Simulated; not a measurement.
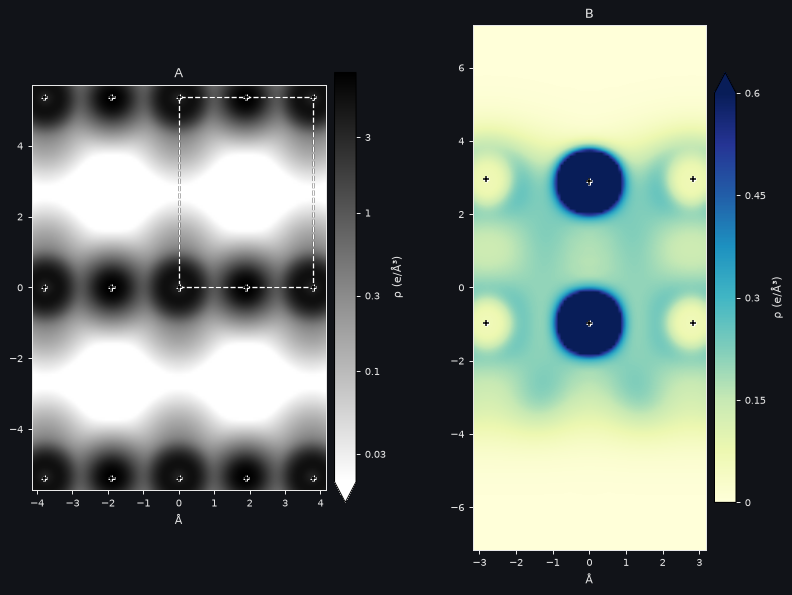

The valence pseudo-density of 2 systems, each on a plane through atoms (crosses mark nuclei in the plane).

Method: DFT PBEsol, scalar-relativistic, plane waves, PAW.

System 1: TiAl (slab), the (110) plane of the calculation cell, a cut from vacuum to vacuum. Relaxed with some atoms held in place (force components of up to 0.5 eV/Å remain on those); computed without spin polarisation.

System 2: WO3, the (101) plane of the conventional cell. Space group Pm-3m; a structure from a database of computed crystals, not necessarily the ambient phase.

```
W O
1.0
     3.79934    0.00000    0.00000
     0.00000    3.79934    0.00000
     0.00000    0.00000    3.79934
W O
1 3
Direct
  0.00000 0.00000 0.00000
  0.00000 0.00000 0.50000
  0.00000 0.50000 0.00000
  0.50000 0.00000 0.00000
```

Which map belongs to which system?

Panel A is system 2, WO3: the plane holds W and O. W–O (1.90 Å): ρ is about 1.1 e/Å³ halfway. Panel B is system 1, TiAl: the plane holds Ti and Al.

Wall-clock times: PBEsol cell relaxation (4 atoms), 10 s on one thread of AMD EPYC 7R43 (Zen 3); PBEsol relaxation (8 atoms), 32 s on one thread of AMD EPYC 9R45 (Zen 5). The times give a sense of scale, and aren't a controlled comparison. The hosts were shared with other jobs. The program was a development build.
